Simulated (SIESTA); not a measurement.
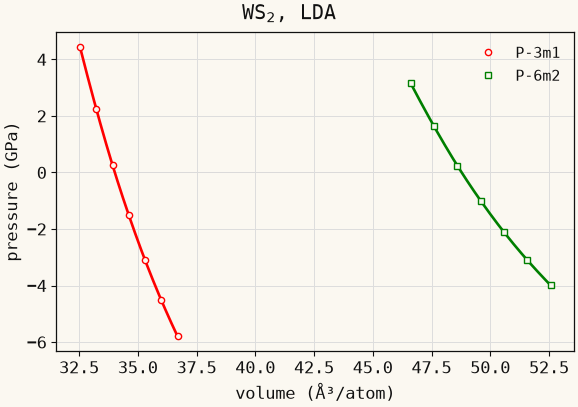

Method: DFT in numerical atomic orbitals with pseudopotentials, no spin polarisation; energies at scaled volumes of the given cell, shape and fractions fixed, counted from the fit's minimum, third-order Birch-Murnaghan fit (SIESTA 5.4.2). Level: LDA.

occupations Fermi–Dirac; smearing width 0.05 eV; potentials PseudoDojo 0.4 standard, converted to PSML, two zetas on semicore shells.

Pressure against volume, with one curve for each structure, for WS₂.

Settings that differ: P-3m1: k mesh 8×8×2; P-6m2: k mesh 10×10×2.

The fitted equilibrium volumes, smallest first, are P-3m1 34.021, P-6m2 48.781 Å³/atom. The fitted bulk moduli, smallest first, are P-6m2 62.9, P-3m1 90.6 GPa. For P-3m1, the pressure falls from 4.44 GPa at volume 32.54 Å³/atom to −5.80 GPa at 36.69 Å³/atom, and changes sign near 34.03 Å³/atom. For P-6m2, the pressure falls from 3.15 GPa at volume 46.62 Å³/atom to −3.99 GPa at 52.57 Å³/atom, and changes sign near 48.79 Å³/atom.

Limits of the calculation: mulliken charges mean little with such far-reaching orbitals; short basis over semicore shells; the atomic fractions, and in a volume scan the shape, are frozen while scaling, which makes layered, chain and framework solids too stiff.

Of two timed runs behind this (LDA equation of state; inputs of 3 to 6 atoms), the shorter took 4.9 min of wall time and the longer 9.2 min, on one thread of Arm Neoverse V1 or Intel Xeon Platinum 8375C (Ice Lake). The hosts were shared, so the times are rough.
